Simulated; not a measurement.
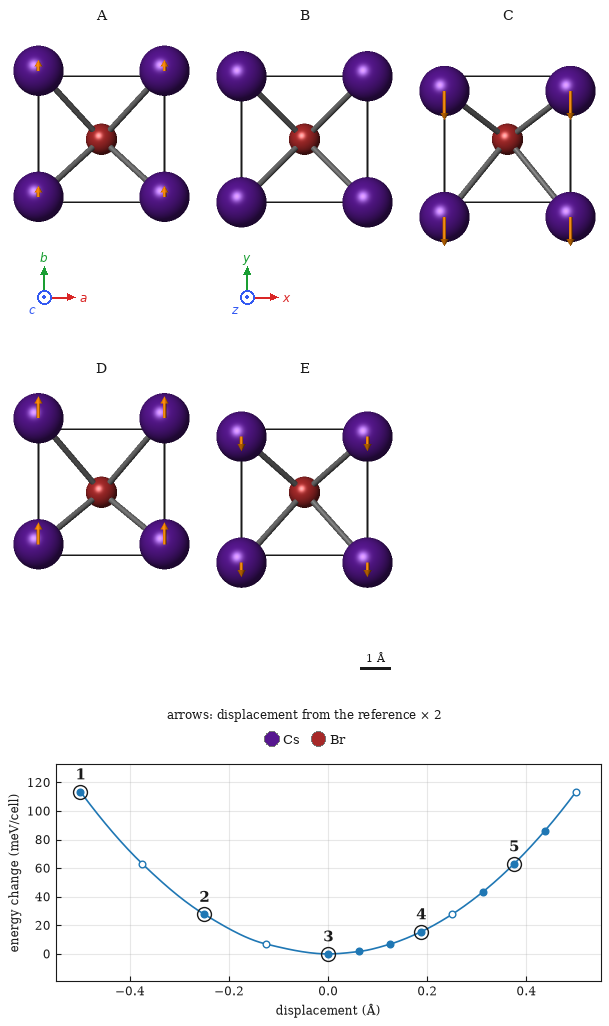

A crystal of CsBr (Pm-3m): the whole Cs sublattice is shifted rigidly, along Cartesian [0 1 0], all else fixed. The frames are shuffled; the numbered points of the plot belong to them. Hollow markers are points alike by symmetry, not computed again. A ball-and-stick model of the cell of the calculation, seen along the c axis. Orange arrows: displacements from the reference.

The calculation used DFT PBE, scalar-relativistic, plane waves, PAW. Settings: plane-wave cutoff 420 eV; k-point mesh 6 × 6 × 6; occupations gaussian; smearing width 0.05 eV; no spin polarisation. Energies (free energies at the smearing named) are counted from the cell as listed in its source, which wasn't relaxed.

Which frame belongs to which numbered point?

Answer. Point 1 is frame C (the displacement −0.50 Å, 113.5 meV/cell); 2 is frame E (the displacement −0.25 Å, 27.7 meV/cell); 3 is frame B (the displacement 0.00 Å, 0.0 meV/cell); 4 is frame A (the displacement 0.1875 Å, 15.5 meV/cell); 5 is frame D (the displacement 0.375 Å, 63.0 meV/cell). Of the computed points the lowest is at the displacement 0.00 Å, 0.0 meV/cell. At the ends of the scan the energy is 113.5 meV/cell (−0.50 Å) and 113.5 meV/cell (0.50 Å). The curvature at zero is about 0.88 eV/Å² per cell. The well is symmetric. At the highest point the shortest interatomic distance is 3.45 Å, against 3.71 Å in the reference. The distortion takes the space group from Pm-3m to P4mm.

Run times: 9 of the runs behind this (PBE single point; inputs of 2 atoms) took 2 to 4.2 s of wall time each (median 4.2 s), on one thread of Arm Neoverse V1. Launch command: `dft run input.yaml --threads 1 --pin off --max-ram 2560MiB --backend cpu --events-out ev --progress --plain --runs-dir out`. The hosts were shared with other jobs. The program was a development build.
